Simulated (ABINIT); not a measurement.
LuAs: phonon bands calculation (part 1 of 4)

The run: phonon bands calculation of LuAs (2 atoms in the cell). Method and program: Kohn-Sham DFT of a periodic cell, LDA, JTH PAW LDA v2.0, no spin polarisation (ABINIT 10.8.3).

The structure derives from a Materials Project entry.

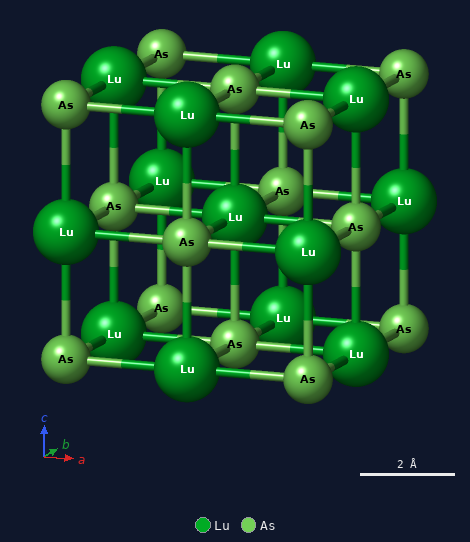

*The structure as given in the input (ball-and-stick view of the cell 4 times as large as that of the calculation, set on its symmetry axes, seen slightly off an axis). An atom can appear more than once, as a periodic image.*

Near neighbours in the periodic cell (some may lie outside the picture): Lu has 6 As at 2.78 Å; As has 6 Lu at 2.78 Å.

## Summary

```tsv
quantity	value
outcome	converged
space group (tolerance 0.01 Å)	Fm-3m (225)
electrons treated	40
free energy	−10676.9842 eV
Fermi energy	7.164 eV
pressure	0.48 GPa
largest force (length of the vector)	under 0.001 eV/Å
hardware	4 threads of AMD EPYC (Zen 5), 32 GiB of memory available, shared host
wall time	7.1 min (CPU time 28 min)
peak memory	1.8 GiB
```

## Notes

Further notes kept with the run: chneut/=0 not allowed with q/=0 => chneut reset to 0 locally; asr/=0 not allowed with q/=0 => asr reset to 0 locally. Points of doubt noted for this run: k mesh coarse for metal response. The k-point mesh may be coarse for a cell of this size, so the results may not be converged.

## Input file
```
# Datasets
ndtset 4

# Pseudopotentials
pp_dirpath "./"
pseudos "Lu.LDA_PW-JTH.xml, As.LDA_PW-JTH.xml"

# Structure
acell 7.4176699653 7.4176699653 7.4176699653
rprim
     0.0000000000     0.7071067812     0.7071067812
     0.7071067812     0.0000000000     0.7071067812
     0.7071067812     0.7071067812     0.0000000000
ntypat 2
znucl 71 33
natom 2
typat 1 2
chkprim 0
chksymtnons 0
tolsym 1.0e-6
xred
            1/2            1/2            1/2
            0.0            0.0            0.0

# Plane-wave basis
ecut 625.861884 eV
pawecutdg 45.0
ecutsm 0.5

# k points
ngkpt 4 4 4
nshiftk 4
shiftk
     0.5000000000     0.5000000000     0.5000000000
     0.5000000000     0.0000000000     0.0000000000
     0.0000000000     0.5000000000     0.0000000000
     0.0000000000     0.0000000000     0.5000000000

# Exchange and correlation
ixc 7

# Bands and occupations
nband 28
occopt 3
tsmear 0.00183747

# SCF cycle
nstep 80

# Output
prteig 0
prtebands 0
prtwf 0
prtden 0
prtpot 0

# Dataset 1: ground state
kptopt1 1
tolvrs1 1.0e-11
prtwf1 1
tolwfr1 1.0e-14
nbdbuf1 4
nline1 6

# Dataset 2: response at q = 0 to atomic displacements
rfphon2 1
rfatpol2 1 2
rfdir2 1 1 1
getwfk2 1
kptopt2 2
nqpt2 1
qpt2 0.0 0.0 0.0
tolvrs2 1.0e-8

# Dataset 3: atomic displacements at q = 0.5 0.0 0.0
rfphon3 1
rfatpol3 1 2
rfdir3 1 1 1
getwfk3 1
kptopt3 3
nqpt3 1
qpt3 1/2 0.0 0.0
tolvrs3 1.0e-8

# Dataset 4: atomic displacements at q = 0.5 0.5 0.0
rfphon4 1
rfatpol4 1 2
rfdir4 1 1 1
getwfk4 1
kptopt4 3
nqpt4 1
qpt4 1/2 1/2 0.0
tolvrs4 1.0e-8
```

## File mrgddb.in
```
merged_DDB
LuAs
4
runo_DS1_DDB
runo_DS2_DDB
runo_DS3_DDB
runo_DS4_DDB
```

## File anaddb.abi
```
ddb_filepath "merged_DDB"
output_file "anaddb.abo"
outdata_prefix "ana"
asr 2
chneut 0
dipdip 0
dieflag 0
enunit 0
ifcflag 1
brav 1
ngqpt 2 2 2
nqshft 1
q1shft 0.0 0.0 0.0
nqpath 10
ndivsm 6
qpath
     0.0000000000     0.0000000000     0.0000000000
     0.5000000000     0.0000000000     0.5000000000
     0.5000000000     0.2500000000     0.7500000000
     0.3750000000     0.3750000000     0.7500000000
     0.0000000000     0.0000000000     0.0000000000
     0.5000000000     0.5000000000     0.5000000000
     0.6250000000     0.2500000000     0.6250000000
     0.5000000000     0.2500000000     0.7500000000
     0.5000000000     0.5000000000     0.5000000000
     0.3750000000     0.3750000000     0.7500000000
prtdos 2
ng2qpt 20 20 20
dosdeltae 2.0e-5
```

Launch command:
```bash
mpirun --bind-to none -np 4 abinit run.abi > log 2>&1
mrgddb < mrgddb.in > mrgddb.log 2>&1
anaddb anaddb.abi > anaddb.log 2>&1
```

## What the program printed
```
.Version 10.8.3 of ABINIT
 DATASET    1 : space group Fm -3 m (#225); Bravais cF (face-center cubic)
================================================================================
 Values of the parameters that define the memory need for DATASET  1.
     intxc =       0    ionmov =       0      iscf =      17    lmnmax =      32
     lnmax =       8     mgfft =      36  mpssoang =       4    mqgrid =    3001
     natom =       2  nloc_mem =       2    nspden =       1   nspinor =       1
    nsppol =       1      nsym =      48    n1xccc =       1    ntypat =       2
    occopt =       3   xclevel =       1
       mpw =        1526          nfft =       46656          nkpt =          10
Pmy_natom=         1
 PAW method is used; the additional fine FFT grid is defined by:
   mgfftf=        48    nfftf =    110592
================================================================================
================================================================================

 DATASET    2 : space group Fm -3 m (#225); Bravais cF (face-center cubic)
================================================================================
 Values of the parameters that define the memory need for DATASET  2 (RF).
     intxc =       0      iscf =       7    lmnmax =      32     lnmax =       8
     mgfft =      36  mpssoang =       4    mqgrid =    3001     natom =       2
  nloc_mem =       2    nspden =       1   nspinor =       1    nsppol =       1
      nsym =      48    n1xccc =       1    ntypat =       2    occopt =       3
   xclevel =       1
      nfft =       46656          nkpt =         128
Pmy_natom=         1
================================================================================
================================================================================

 DATASET    3 : space group Fm -3 m (#225); Bravais cF (face-center cubic)
================================================================================
 Values of the parameters that define the memory need for DATASET  3 (RF).
     intxc =       0      iscf =       7    lmnmax =      32     lnmax =       8
     mgfft =      36  mpssoang =       4    mqgrid =    3001     natom =       2
  nloc_mem =       2    nspden =       1   nspinor =       1    nsppol =       1
      nsym =      48    n1xccc =       1    ntypat =       2    occopt =       3
   xclevel =       1
      nfft =       46656          nkpt =         256
Pmy_natom=         1
================================================================================
================================================================================

 DATASET    4 : space group Fm -3 m (#225); Bravais cF (face-center cubic)
================================================================================
 Values of the parameters that define the memory need for DATASET  4 (RF).
     intxc =       0      iscf =       7    lmnmax =      32     lnmax =       8
     mgfft =      36  mpssoang =       4    mqgrid =    3001     natom =       2
  nloc_mem =       2    nspden =       1   nspinor =       1    nsppol =       1
      nsym =      48    n1xccc =       1    ntypat =       2    occopt =       3
   xclevel =       1
      nfft =       46656          nkpt =         256
Pmy_natom=         1
================================================================================
================================================================================

--------------------------------------------------------------------------------
------------- Echo of variables that govern the present computation ------------
--------------------------------------------------------------------------------
 -outvars: echo values of preprocessed input variables --------
            acell      7.4176699653E+00  7.4176699653E+00  7.4176699653E+00 Bohr
              amu      1.74967000E+02  7.49215900E+01
          chkprim           0
      chksymtnons           0
             ecut      2.30000000E+01 Hartree
           ecutsm      5.00000000E-01 Hartree
           getwfk1          0
           getwfk2          1
           getwfk3          1
           getwfk4          1
             iscf1         17
             iscf2          7
             iscf3          7
             iscf4          7
              ixc           7
           jdtset        1    2    3    4
                       outvar_i_n : Printing only first  50 k-points.
           kptopt1          1
           kptopt2          2
           kptopt3          3
           kptopt4          3
         kptrlatt        4   -4    4     -4    4    4     -4   -4    4
          kptrlen      4.19606779E+01
            natom           2
            nband1         28
            nband2         28
            nband3         28
            nband4         28
           nbdbuf1          4
           nbdbuf2          2
           nbdbuf3          2
           nbdbuf4          2
           ndtset           4
            ngfft          36      36      36
          ngfftdg          48      48      48
             nkpt1         10
             nkpt2        128
             nkpt3        256
             nkpt4        256
            nline1          6
            nline2          4
            nline3          4
            nline4          4
             nqpt1          0
             nqpt2          1
             nqpt3          1
             nqpt4          1
            nstep          80
             nsym          48
           ntypat           2
                       prtocc : prtvol=0, do not print more k-points.
                       prtocc : prtvol=0, do not print more k-points.
                       prtocc : prtvol=0, do not print more k-points.
           occopt           3
        optdriver1          0
        optdriver2          1
        optdriver3          1
        optdriver4          1
        pawecutdg      4.50000000E+01 Hartree
           prtden           0
        prtebands           0
           prteig           0
            prtwf1          1
            prtwf2          0
            prtwf3          0
            prtwf4          0
              qpt1     0.00000000E+00  0.00000000E+00  0.00000000E+00
              qpt2     0.00000000E+00  0.00000000E+00  0.00000000E+00
              qpt3     5.00000000E-01  0.00000000E+00  0.00000000E+00
              qpt4     5.00000000E-01  5.00000000E-01  0.00000000E+00
           rfphon1          0
           rfphon2          1
           rfphon3          1
           rfphon4          1
            rprim      0.0000000000E+00  7.0710678120E-01  7.0710678120E-01
                       7.0710678120E-01  0.0000000000E+00  7.0710678120E-01
                       7.0710678120E-01  7.0710678120E-01  0.0000000000E+00
           shiftk      5.00000000E-01  5.00000000E-01  5.00000000E-01
          spgroup         225
           tolsym      1.00000000E-06
           tolvrs1     1.00000000E-11
           tolvrs2     1.00000000E-08
           tolvrs3     1.00000000E-08
           tolvrs4     1.00000000E-08
           tolwfr1     1.00000000E-14
           tolwfr2     0.00000000E+00
           tolwfr3     0.00000000E+00
           tolwfr4     0.00000000E+00
           tsmear      1.83747000E-03 Hartree
            typat      1  2
           useylm           1
                       outvars : Printing only first  50 k-points.
           xangst      2.7755793082E+00  2.7755793082E+00  2.7755793082E+00
                       0.0000000000E+00  0.0000000000E+00  0.0000000000E+00
            xcart      5.2450847332E+00  5.2450847332E+00  5.2450847332E+00
                       0.0000000000E+00  0.0000000000E+00  0.0000000000E+00
             xred      5.0000000000E-01  5.0000000000E-01  5.0000000000E-01
                       0.0000000000E+00  0.0000000000E+00  0.0000000000E+00
            znucl       71.00000   33.00000

================================================================================

 chkinp: Checking input parameters for consistency, jdtset=   1.

 chkinp: Checking input parameters for consistency, jdtset=   2.

 chkinp: Checking input parameters for consistency, jdtset=   3.

 chkinp: Checking input parameters for consistency, jdtset=   4.

================================================================================
== DATASET  1 ==================================================================

--- !DatasetInfo
iteration_state: {dtset: 1, }
dimensions: {natom: 2, nkpt: 10, mband: 28, nsppol: 1, nspinor: 1, nspden: 1, mpw: 1526, }
cutoff_energies: {ecut:  23.0, pawecutdg:  45.0, }
electrons: {nelect:   4.00000000E+01, charge:   0.00000000E+00, occopt:   3.00000000E+00, tsmear:   1.83747000E-03, }
meta: {optdriver: 0, ionmov: 0, optcell: 0, iscf: 17, paral_kgb: 0, }
...

 Exchange-correlation functional for the present dataset will be:
  LDA: Perdew-Wang 92 LSD fit to Ceperley-Alder data - ixc=7
  J.P.Perdew and Y.Wang, PRB 45, 13244 (1992)

 Real(R)+Recip(G) space primitive vectors, cartesian coordinates (Bohr,Bohr^-1):
 R(1)=  0.0000000  5.2450847  5.2450847  G(1)= -0.0953273  0.0953273  0.0953273
 R(2)=  5.2450847  0.0000000  5.2450847  G(2)=  0.0953273 -0.0953273  0.0953273
 R(3)=  5.2450847  5.2450847  0.0000000  G(3)=  0.0953273  0.0953273 -0.0953273
 Unit cell volume ucvol=  2.8859415E+02 bohr^3
 Angles (23,13,12)=  6.00000000E+01  6.00000000E+01  6.00000000E+01 degrees

 Coarse grid specifications (used for wave-functions):

 getcut: wavevector=  0.0000  0.0000  0.0000  ngfft=  36  36  36
         ecut(hartree)=     23.000   => boxcut(ratio)=   2.24805

 getcut : COMMENT -
  Note that boxcut > 2.2 ; recall that boxcut=Gcut(box)/Gcut(sphere) = 2
  is sufficient for exact treatment of convolution.
  Such a large boxcut is a waste : you could raise ecut
  e.g. ecut=   29.058939 Hartrees makes boxcut=2

 Fine grid specifications (used for densities):

 getcut: wavevector=  0.0000  0.0000  0.0000  ngfft=  48  48  48
         ecut(hartree)=     45.000   => boxcut(ratio)=   2.14290

--- Pseudopotential description ------------------------------------------------
- pspini: atom type   1  psp file is ./Lu.LDA_PW-JTH.xml
 Pseudopotential format is: paw10
 basis_size (lnmax)=  8 (lmn_size= 32), orbitals=   0   0   1   1   2   2   3   3
 Spheres core radius: rc_sph= 2.50723334
 Shapefunction is SIN type: shapef(r)=[sin(pi*r/rshp)/(pi*r/rshp)]**2
 Radius for shape functions =  2.31030136
 Compensation charge density is not taken into account in XC energy/potential

- pspini: atom type   2  psp file is ./As.LDA_PW-JTH.xml
 Pseudopotential format is: paw10
 basis_size (lnmax)=  6 (lmn_size= 18), orbitals=   0   0   1   1   2   2
 Spheres core radius: rc_sph= 2.10391912
 Shapefunction is BESSEL type: shapef(r,l)=aa(1,l)*jl(q(1,l)*r)+aa(2,l)*jl(q(2,l)*r)
 Radius for shape functions =  1.70360438
 Compensation charge density is not taken into account in XC energy/potential

   3.84346323E+03                                ecore*ucvol(ha*bohr**3)
--------------------------------------------------------------------------------

================================================================================

--- !BeginCycle
iteration_state: {dtset: 1, }
solver: {iscf: 17, nstep: 80, nline: 6, wfoptalg: 10, }
tolerances: {tolwfr: 1.00E-14, tolvrs: 1.00E-11, }
...

     iter   Etot(hartree)      deltaE(h)  residm     nres2
 ETOT  1  -385.91207968803    -3.859E+02 2.213E+01 6.178E+01
 ETOT  2  -393.65365672935    -7.742E+00 3.494E-01 1.242E+03
 ETOT  3  -397.04478550040    -3.391E+00 1.181E+00 2.914E+03
 ETOT  4  -392.33405056663     4.711E+00 2.050E+01 7.067E+01
 ETOT  5  -392.37332355575    -3.927E-02 1.185E+00 1.688E+01
 ETOT  6  -392.38322236552    -9.899E-03 8.981E-04 1.241E+01
 ETOT  7  -392.37603819911     7.184E-03 5.361E-02 4.651E-01
 ETOT  8  -392.37840902629    -2.371E-03 4.846E-04 1.297E+00
 ETOT  9  -392.37432059186     4.088E-03 5.392E-03 5.115E-01
 ETOT 10  -392.37164004631     2.681E-03 1.228E-02 7.741E-03
 ETOT 11  -392.37196153646    -3.215E-04 3.438E-05 7.407E-03
 ETOT 12  -392.37195528300     6.253E-06 2.090E-07 5.275E-03
 ETOT 13  -392.37193139333     2.389E-05 7.029E-05 1.293E-04
 ETOT 14  -392.37193367945    -2.286E-06 9.752E-06 1.645E-04
 ETOT 15  -392.37193486179    -1.182E-06 5.178E-07 1.937E-04
 ETOT 16  -392.37193390704     9.547E-07 4.962E-06 7.508E-05
 ETOT 17  -392.37193363324     2.738E-07 9.884E-07 3.974E-05
 ETOT 18  -392.37193342477     2.085E-07 1.819E-06 5.497E-06
 ETOT 19  -392.37193346694    -4.217E-08 2.553E-08 1.635E-06
 ETOT 20  -392.37193346555     1.388E-09 7.997E-08 4.657E-07
 ETOT 21  -392.37193346927    -3.716E-09 4.326E-10 4.597E-07
 ETOT 22  -392.37193346648     2.785E-09 3.595E-09 1.886E-07
 ETOT 23  -392.37193346593     5.509E-10 4.497E-09 3.435E-08
 ETOT 24  -392.37193346591     2.160E-11 1.239E-10 5.974E-10
 ETOT 25  -392.37193346595    -4.030E-11 2.148E-11 1.286E-09
 ETOT 26  -392.37193346594     6.992E-12 1.112E-11 1.885E-10
 ETOT 27  -392.37193346594     1.080E-12 1.546E-11 5.905E-11
 ETOT 28  -392.37193346594     5.684E-12 2.044E-12 3.144E-11
 ETOT 29  -392.37193346594    -7.333E-12 2.731E-12 2.198E-11
 ETOT 30  -392.37193346594     1.933E-12 1.099E-13 7.608E-12
 ETOT 31  -392.37193346594    -6.821E-13 9.989E-15 1.173E-11
 ETOT 32  -392.37193346594    -1.535E-12 1.972E-14 8.685E-12
 ETOT 33  -392.37193346594     5.855E-12 3.357E-13 7.979E-14
 ETOT 34  -392.37193346594    -5.286E-12 9.726E-15 2.536E-14

 At SCF step   34  max residual=  9.73E-15 < tolwfr=  1.00E-14 AND nres2   =  2.54E-14 < tolvrs=  1.00E-11 =>converged.

 Cartesian components of stress tensor (hartree/bohr^3)
  sigma(1 1)= -1.62621389E-05  sigma(3 2)=  0.00000000E+00
  sigma(2 2)= -1.62621389E-05  sigma(3 1)=  0.00000000E+00
  sigma(3 3)= -1.62621389E-05  sigma(2 1)=  0.00000000E+00
```
